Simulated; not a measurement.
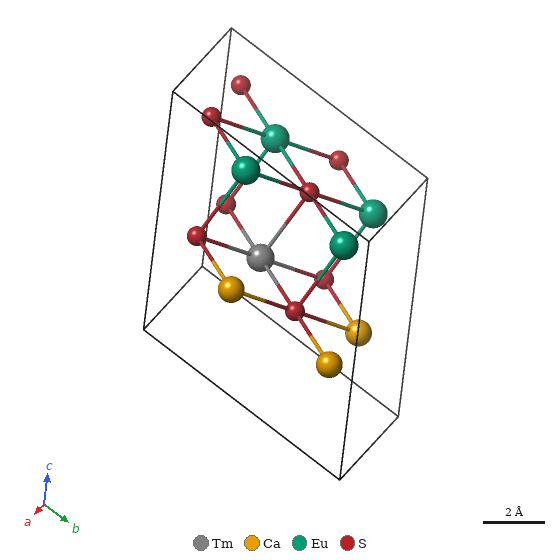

The crystal in a ball-and-stick representation, seen slightly off an axis. One supercell is outlined, and atoms on its boundary appear in each equivalent place. The host is CaEuS₂, in a cell of 16 sites, and the cell is neutral.

Q: How does this supercell depart from the perfect host?

A: Thulium on a calcium site (a substitutional impurity). It is bonded to six S in an octahedral arrangement at about 2.9 Å.

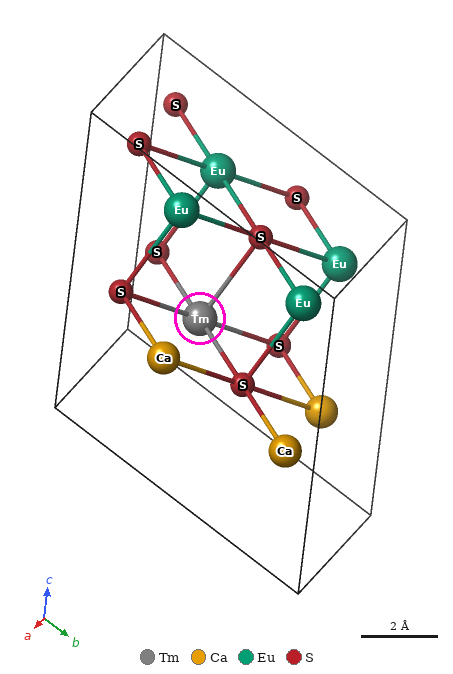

The same cell with a ring at the defect's site.

The atoms were relaxed in the host's cell with the program, DFT PBEsol+U, scalar-relativistic, plane waves, PAW.

The PBEsol+U relaxation behind this (16 atoms in its input) needed 16 min on 8 threads of Arm Neoverse V2, with a peak memory of 4.5 GiB. The machine was shared, so the time is rough. The program was a development build.
